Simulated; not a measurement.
# BN: geometry relaxation (part 2 of 2)

The same run, continued: BN (P6₃mc, 4 atoms in the cell); DFT r2SCAN, scalar-relativistic, plane waves, PAW, no spin polarisation; cutoff 500 eV, 12×12×6 k-mesh, Gaussian smearing of 0.02 eV. The structure derives from a Materials Project entry.

Geometry of the input (Å; fractional positions):
```
2.5539  0.0000  0.0000
-1.2770  2.2118  0.0000
0.0000  0.0000  4.2269
B  0.6667  0.3333  0.9997
B  0.3333  0.6667  0.4997
N  0.6667  0.3333  0.6253
N  0.3333  0.6667  0.1253
```

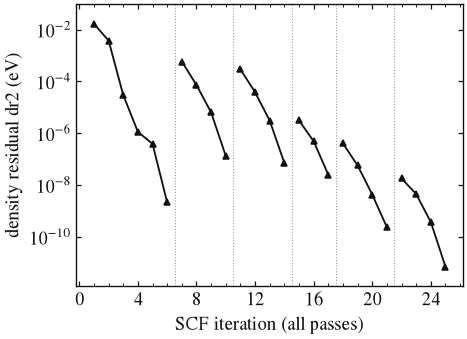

**Figure 1.** Convergence of the self-consistent field: density residual dr2 against the SCF iteration. The dotted lines part the SCF passes of the relaxation: geometry steps, rejected trials and re-solves on a re-selected basis. The 6 passes take 3 to 6 iterations each, 25 in all.

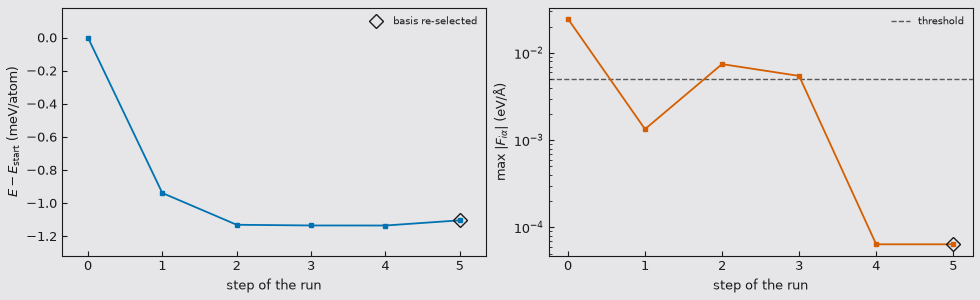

**Figure 2.** Progress of the relaxation, step by step (the first geometry is step 0 here and step 1 in the log). No atom moves by more than 0.005 Å relative to the cell. The energy falls by 1.1 meV per atom in 4 geometry steps. Largest force component: 0.025 eV/Å at the start, under 0.0001 eV/Å at the end. The pressure goes from −4.74 to 0.00 GPa. A last SCF at the same geometry on a re-selected plane-wave basis shifts the energy by +0.0 meV per atom.

```
basis re-selected at this cell: Δ(F+E_penalty+E_count) = +1.258e-4 eV, ΔP = +0.003 GPa vs the last step (what re-selecting the basis moved, of the pressure what is left beyond the Pulay correction that the steps carried, after the strain that the cell walked since its last selection, with what the two solves' SCF thresholds leave and, on support functions, any second-order correction that the steps lacked; it is no measure of the basis error at this ecutwfc). This SCF's stress stands 2.24e-3 GPa from its target on what of the cell is left free (relax.cell.stress_tol is 5.00e-2 GPa) and its largest allowed force component is 6.41e-5 eV/Å (relax.f_tol is 5.00e-3 eV/Å): within both
SCF converged after 4 iterations
Free energy (F): -1087.936182 eV
Harris-Foulkes:  -1087.936182 eV  (|F-HF|=1.00e-11)
Internal energy: -1087.936182 eV  (E = F + TS)
E sigma→0 (E₀):  -1087.936182 eV
Fermi energy:    14.074596 eV
--- Per-component energies (eV) ---
  E_band       = 44.227267
  E_kinetic    = 372.202194
  E_local      = -351.986915  (includes V_loc(G=0)·N_el)
  E_nonlocal   = 111.777114
  E_hartree    = 100.087111
  E_xc         = -184.708210
  E_vxc        = -255.649009  (∫ρ·V_xc dr)
  E_paw        = -418.941965  (= ΣΔE_a)
  E_vpaw       = -46.290936  (= ΣTr[D̂ρ^β])
  E_aug_tail   = 0.000040  (compensation charges beyond the density's cutoff)
  E_vtau       = 14.000531  (kinetic-family band-sum trace: ∫τ·v_τ [+ j·A + Jᵃ·Aᵃ] dr)
  E_ewald      = -716.269538
  E_core_change = -0.096013  (= ΣΔE_core)
  E_smearing   = -0.000000  (= −TS)
  E_closure    = -0.000000  (closes the sum)
  Σ components = -1087.936182   (vs F -1087.936182, Δ=0.00e0)
--- Forces (eV/Å), atoms counted from 1 ---
  atom   1  B     -0.00000000     0.00000000     0.00005964
  atom   2  B      0.00000000    -0.00000000     0.00005964
  atom   3  N      0.00000000    -0.00000000    -0.00006863
  atom   4  N     -0.00000000     0.00000000    -0.00006863
  max |Σ_I F_I| component: 1.80e-5 eV/Å
--- Stress (GPa, compression-positive) ---
        0.002069      -0.000000       0.000000
       -0.000000       0.002069       0.000000
       -0.000000       0.000000       0.002237
  P = ⅓ Tr σ = 0.0021 GPa (0.021 kbar)
--- Band table (eV; the first three rows and the last of 76) ---
  k-point 0: bands = ["-10.2906", "-6.0531", "-0.1249", "8.9915", "8.9915", "10.9281", "11.1983", "11.1983", "20.3142", "20.3142", "20.5353", "21.4029"]
  k-point 1: bands = ["-10.1182", "-6.6134", "0.7441", "9.1141", "9.1141", "9.9894", "11.0160", "11.0160", "20.5185", "20.5185", "20.9467", "21.4086"]
  k-point 2: bands = ["-9.6077", "-7.7188", "2.7526", "7.8093", "9.4632", "9.4632", "10.5510", "10.5510", "21.0893", "21.0893", "21.3784", "21.4270"]
  k-point 75: bands = ["-4.7242", "-4.7242", "1.9697", "1.9697", "3.2189", "3.2189", "8.0477", "8.0477", "21.2424", "21.2424", "22.1662", "22.1662"]
--- Relaxed structure (5 steps of the walk, 5 accepted, 1 SCFs on fresh bases) ---
  F+E_penalty+E_count = -1087.93618165 eV   max|allowed force component| = 6.414e-5 eV/Å   (the final SCF, on the basis selected at the relaxed cell)
  cell:  # Å, volume = 23.5832 Å³
    - [2.5439665234058406, 2.8754782677077403e-11, -1.7793312231770634e-36]
    - [-1.2719832617278226, 2.2031396356322603, -4.5338715603263557e-35]
    - [-2.9448523644768848e-36, -8.834557093430655e-35, 4.207744934619053]
  atoms:
    - { symbol: B, position: [0.6666666666666666, 0.33333333333333326, 0.9997995909366901] }
    - { symbol: B, position: [0.33333333333333326, 0.6666666666666666, 0.49979959093669013] }
    - { symbol: N, position: [0.6666666666666666, 0.33333333333333326, 0.6252004090633098] }
    - { symbol: N, position: [0.33333333333333326, 0.6666666666666666, 0.1252004090633099] }
```

Trajectory as extended XYZ (Å, eV, eV/Å), 6 frames, from step=1 to step=6
```
4
Lattice="2.5539 0.0000 0.0000 -1.2770 2.2118 0.0000 0.0000 0.0000 4.2269" Properties=species:S:1:pos:R:3:forces:R:3 step=1 energy=-1087.93177 pressure_GPa=-4.74
B     1.2770    0.7373    4.2257    0.0000   0.0000   0.0247
B     0.0000    1.4745    2.1123    0.0000   0.0000   0.0247
N     1.2770    0.7373    2.6430    0.0000   0.0000  -0.0247
N     0.0000    1.4745    0.5295    0.0000   0.0000  -0.0247
4
Lattice="2.5486 0.0000 0.0000 -1.2743 2.2071 0.0000 0.0000 0.0000 4.2137" Properties=species:S:1:pos:R:3:forces:R:3 step=2 energy=-1087.93552 pressure_GPa=-1.95
B     1.2743    0.7357    4.2130    0.0000   0.0000  -0.0013
B     0.0000    1.4714    2.1061    0.0000   0.0000  -0.0013
N     1.2743    0.7357    2.6343    0.0000   0.0000   0.0013
N     0.0000    1.4714    0.5274    0.0000   0.0000   0.0013
4
Lattice="2.5433 0.0000 0.0000 -1.2716 2.2025 0.0000 0.0000 0.0000 4.2090" Properties=species:S:1:pos:R:3:forces:R:3 step=3 energy=-1087.93629 pressure_GPa=0.09
B     1.2716    0.7342    4.2080    0.0000   0.0000   0.0075
B     0.0000    1.4684    2.1035    0.0000   0.0000   0.0075
N     1.2716    0.7342    2.6316    0.0000   0.0000  -0.0075
N     0.0000    1.4684    0.5271    0.0000   0.0000  -0.0075
4
Lattice="2.5440 0.0000 0.0000 -1.2720 2.2032 0.0000 0.0000 0.0000 4.2075" Properties=species:S:1:pos:R:3:forces:R:3 step=4 energy=-1087.93631 pressure_GPa=0.00
B     1.2720    0.7344    4.2066    0.0000   0.0000   0.0054
B     0.0000    1.4688    2.1028    0.0000   0.0000   0.0054
N     1.2720    0.7344    2.6307    0.0000   0.0000  -0.0055
N     0.0000    1.4688    0.5269    0.0000   0.0000  -0.0055
4
Lattice="2.5440 0.0000 0.0000 -1.2720 2.2031 0.0000 0.0000 0.0000 4.2077" Properties=species:S:1:pos:R:3:forces:R:3 step=5 energy=-1087.93631 pressure_GPa=-0.00
B     1.2720    0.7344    4.2069    0.0000   0.0000   0.0001
B     0.0000    1.4688    2.1030    0.0000   0.0000   0.0001
N     1.2720    0.7344    2.6307    0.0000   0.0000  -0.0001
N     0.0000    1.4688    0.5268    0.0000   0.0000  -0.0001
4
Lattice="2.5440 0.0000 0.0000 -1.2720 2.2031 0.0000 0.0000 0.0000 4.2077" Properties=species:S:1:pos:R:3:forces:R:3 step=6 energy=-1087.93618 pressure_GPa=0.00
B     1.2720    0.7344    4.2069    0.0000   0.0000   0.0001
B     0.0000    1.4688    2.1030    0.0000   0.0000   0.0001
N     1.2720    0.7344    2.6307    0.0000   0.0000  -0.0001
N     0.0000    1.4688    0.5268    0.0000   0.0000  -0.0001
```

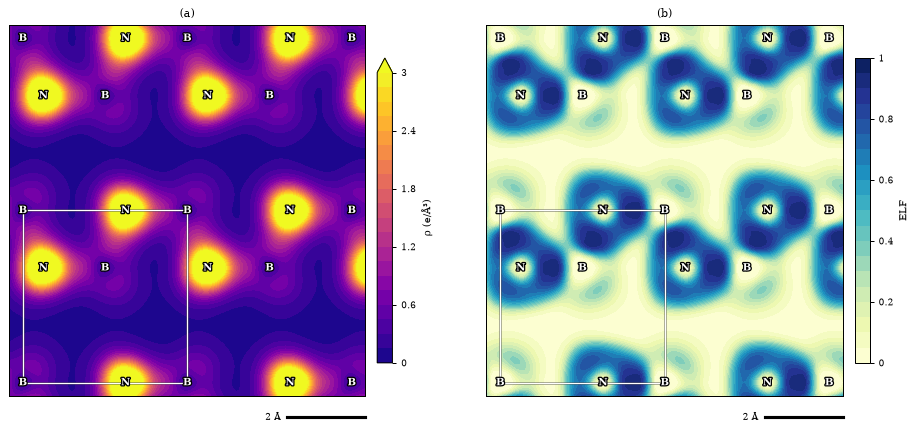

**Figure 3.** (a) valence electron density; (b) electron localisation function on the (110) plane of the conventional cell. Atoms in the plane: B and N. Away from the nuclei the density in this plane falls to 0.06 e/Å³ at its lowest. The plotted fields are those of the smooth pseudo-waves, so they aren't physical inside the PAW spheres.

Timing: a run of the r2SCAN cell relaxation behind this (4 atoms in its input) took 15 s (wall time) on one thread of Intel Xeon 6975P-C (Granite Rapids), with a peak memory of 0.44 GiB. Launch command: `dft run input.yaml --threads 1 --pin off --max-ram 2560MiB --backend cpu --events-out ev --progress --plain --runs-dir out`. The host was shared with other jobs. The program was a development build.
